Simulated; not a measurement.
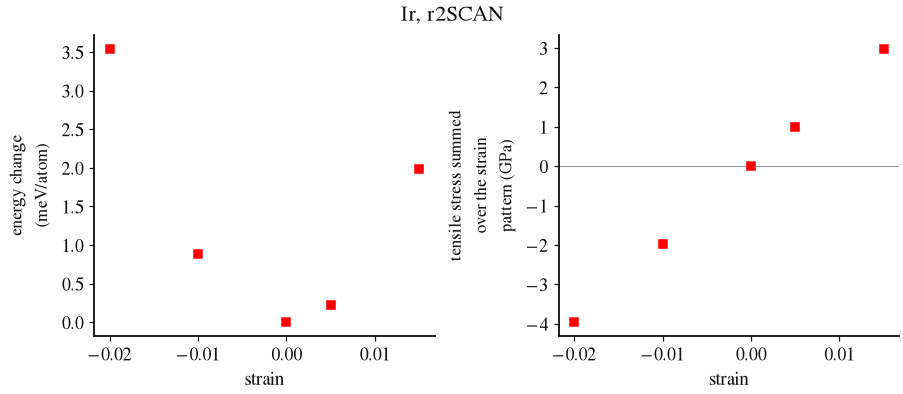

The plot gives the computed energy change and tensile stress summed over the strain pattern against strain for Ir, space group P6_3/mmc (No. 194).

The given structure:
```yaml
crystal:
  lattice:
    - [2.75138, 0.00000, 0.00000]
    - [-1.37569, 2.38276, 0.00000]
    - [0.00000, 0.00000, 4.46229]
  atoms:
    - { symbol: Ir, position: [0.66667, 0.33333, 0.75000] }
    - { symbol: Ir, position: [0.33333, 0.66667, 0.25000] }
```

Method: homogeneous strain of a crystal along one Voigt pattern with engineering shear, fractional coordinates fixed, by plane-wave density functional theory with PAW datasets, free energies less that of the undisturbed cell; scalar-relativistic. Level: r2SCAN, no spin polarisation.

wave cutoff 500 eV; k mesh 18×18×12; occupations Gaussian; smearing width 0.15 eV; k shift (0, 0, 0) (mesh steps); start as given; strain pattern (0, 0, 0, 0, 0, 1) (xx yy zz yz xz xy with engineering shear).

Where does the curve of the energy change have its lowest point?

The lowest computed point is at strain 0.000 (0.00 meV/atom).

How does the tensile stress summed over the strain pattern vary with strain?

It rises from −3.963 GPa at strain −0.020 to 2.974 GPa at 0.015, and changes sign near 0.000.

Caveats: reference crystal is not relaxed.

The computed values:

```json
{"strain": "-0.020", "energy change (meV/atom)": "3.54", "tensile stress summed over the strain pattern (GPa)": "-3.963"}
{"strain": "-0.010", "energy change (meV/atom)": "0.88", "tensile stress summed over the strain pattern (GPa)": "-1.983"}
{"strain": "0.000", "energy change (meV/atom)": "0.00", "tensile stress summed over the strain pattern (GPa)": "0.000"}
{"strain": "0.005", "energy change (meV/atom)": "0.22", "tensile stress summed over the strain pattern (GPa)": "0.992"}
{"strain": "0.015", "energy change (meV/atom)": "1.99", "tensile stress summed over the strain pattern (GPa)": "2.974"}
```

Cost: 5 of the runs behind this (r2SCAN single point; inputs of 2 atoms) took 13 s to 4 min of wall time each (median 3.6 min), on one thread of AMD EPYC (Zen 3) or AMD EPYC 7R43 (Zen 3). Launch command: `dft run input.yaml --threads 1 --pin off --max-ram 2560MiB --backend cpu --events-out ev --progress --plain --runs-dir out`. The hosts were shared with other jobs. The program was a development build.
